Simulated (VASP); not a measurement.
# A series of single points on Te

System: Te (P3₂21, 3 atoms in the cell).
Method: Kohn-Sham DFT of a periodic cell, PBE, VASP PAW PBE potentials, recommended, no spin polarisation (VASP 6.6.1).

The 7 runs differ only in the geometry, by an even scaling of the cell at fixed fractional positions. The structure derives from an entry of the Crystallography Open Database.

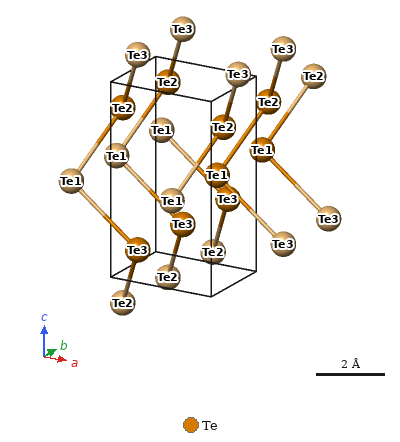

Figure 1. The structure of run 4 (ball-and-stick view of the cell of the calculation, repeated 1 × 2 × 1, seen slightly off an axis; neighbours outside the cell are drawn fainter; atoms are numbered from 1 in the order of the input).

**INCAR of run 4**
```
SYSTEM = Te
  ALGO = Normal
  EDIFF = 1E-7
  ENCUT = 520
  GGA = PE
  ISIF = 2
  ISMEAR = -1
  LASPH = .TRUE.
  LCHARG = .FALSE.
  LREAL = .FALSE.
  LWAVE = .FALSE.
  NBANDS = 16
  NELM = 60
  PREC = Accurate
  SIGMA = 0.05
```

**KPOINTS of run 4**
```
k-points
0
G
  7 7 5
  0 0 0
```

**POSCAR of run 4**
```
Te
1.0
    4.4469300000      0.0000000000      0.0000000000
   -2.2234650000      3.8511543489      0.0000000000
    0.0000000000      0.0000000000      5.9149200000
Te
3
Direct
    0.7310000000      0.7310000000      0.5000000000
    0.0000000000      0.2690000000      0.8333333333
    0.2690000000      0.0000000000      0.1666666667
```

Command:
```bash
cat potpaw_PBE.64/Te/POTCAR > POTCAR
mpirun -np 1 vasp_std > vasp.out
```

Lattice vectors (Å) and fractional positions of run 4:
```
   4.446930    0.000000    0.000000
  -2.223465    3.851154    0.000000
   0.000000    0.000000    5.914920
Te  0.731000  0.731000  0.500000
Te  0.000000  0.269000  0.833333
Te  0.269000  0.000000  0.166667
```

Run 6 has the same physical settings and fractional positions; its lattice vectors (Å) are:
```
   4.505449    0.000000    0.000000
  -2.252724    3.901833    0.000000
   0.000000    0.000000    5.992757
```

**Results, with one run withheld**

```tsv
run	volume per atom (Å³)	free energy per atom, from the lowest run given (meV)	pressure (GPa)	gap on the mesh (eV)
1	31.740	48.93	5.45	0.61
2	32.415	28.93	4.06	0.61
3	33.091	14.49	2.81	0.62
4	33.766	5.02	1.70	0.63
5	34.441	0.00	0.70	0.63
6	35.117	?	?	?
7	35.792	1.52	−1.00	0.64
```

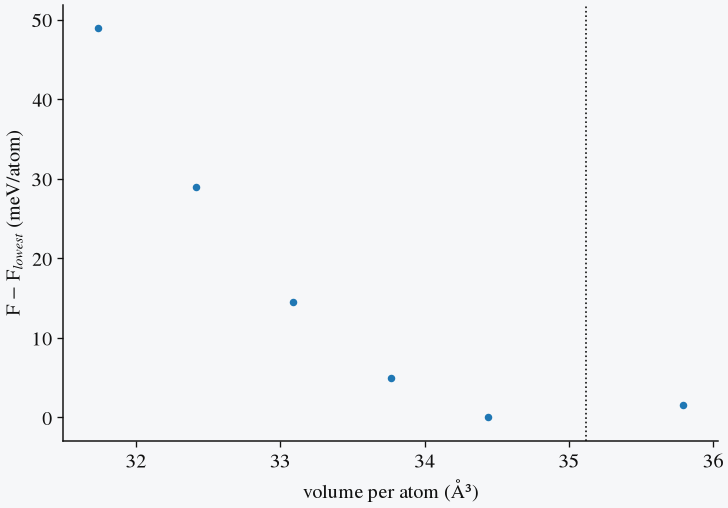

Figure 2. Free energy per atom of the runs given; the dotted line marks run 6.

Fit the runs given and predict run 6.

A cubic polynomial in V^(−2/3) (the Birch–Murnaghan form), fitted to the 6 runs given, misses them by at most 0.01 meV per atom. With x = V^(−2/3) − 0.09623 Å⁻², it reads F = 8.2006 + 6925.9 x + 1.2987e+06 x² + 4.5224e+06 x³ (meV per atom). At run 6 it gives −1.03 meV per atom, and the run itself gives −1.03. The slope of the fit gives a pressure −dF/dV of −0.20 GPa there, and the run prints −0.20 GPa. The fit has its minimum at 34.963 Å³ per atom, where V d²F/dV² gives 45 GPa. Cell shape and fractional positions are held, so this is the stiffness under even scaling; the relaxed bulk modulus wasn't computed and can be far lower in a crystal of layers, chains or molecules like this one. The gap on the mesh goes, without turning, from 0.61 eV in run 1 to 0.64 eV in run 7; run 6 has 0.64 eV. These are gaps of this functional on this mesh, which can miss the band edges; they aren't the measured gap.

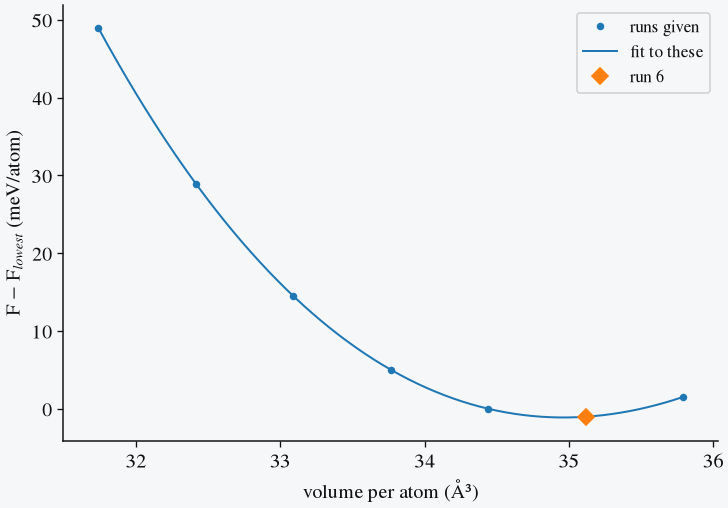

Figure 3. The fit and the withheld run.

**OSZICAR and lines of OUTCAR (run 6)**
```
N       E                     dE             d eps       ncg     rms          rms(c)
DAV:   1     0.711500873109E+02    0.71150E+02   -0.65909E+03  1024   0.903E+02
DAV:   2    -0.480520590019E+01   -0.75955E+02   -0.72278E+02  1384   0.129E+02
DAV:   3    -0.936270554181E+01   -0.45575E+01   -0.45391E+01  1216   0.366E+01
DAV:   4    -0.944721608209E+01   -0.84511E-01   -0.84501E-01  1552   0.566E+00
DAV:   5    -0.944859266065E+01   -0.13766E-02   -0.13766E-02  1336   0.630E-01    0.114E+01
DAV:   6    -0.943305223277E+01    0.15540E-01   -0.17605E-02  1344   0.783E-01    0.726E+00
DAV:   7    -0.943110773649E+01    0.19445E-02   -0.38906E-02  1272   0.117E+00    0.299E-01
DAV:   8    -0.943043200839E+01    0.67573E-03   -0.69895E-03  1224   0.451E-01    0.147E-01
DAV:   9    -0.943046442388E+01   -0.32415E-04   -0.19925E-04  1568   0.897E-02    0.108E-01
DAV:  10    -0.943050033539E+01   -0.35912E-04   -0.50562E-05  1296   0.438E-02    0.204E-02
DAV:  11    -0.943049653456E+01    0.38008E-05   -0.12979E-05  1360   0.216E-02    0.824E-03
DAV:  12    -0.943049684285E+01   -0.30829E-06   -0.14510E-06  1432   0.683E-03    0.239E-03
DAV:  13    -0.943049702199E+01   -0.17914E-06   -0.45383E-07  1288   0.385E-03    0.312E-03
DAV:  14    -0.943049707458E+01   -0.52591E-07   -0.45657E-08   928   0.124E-03
   1 F= -.94304971E+01 E0= -.94304505E+01  d E =-.932170E-04
[... from OUTCAR:]
  free energy    TOTEN  =        -9.43049707 eV
  energy without entropy =       -9.43040386  energy(sigma->0) =       -9.43045047
 E-fermi :   5.7019     XC(G=0):  -8.9229     alpha+bet :-10.2076
  free  energy   TOTEN  =        -9.4304970746 eV
  energy  without entropy=       -9.4304038575  energy(sigma->0) =       -9.43045047
```

Wall times with 3 atoms in the input: PBE single point, 23 s; PBE equation of state (6 runs), 24 to 34 s each. They ran on one MPI rank of AMD EPYC 9R45 (Zen 5). The times give a sense of scale, and aren't a controlled comparison. The hosts were shared, so the times are rough.
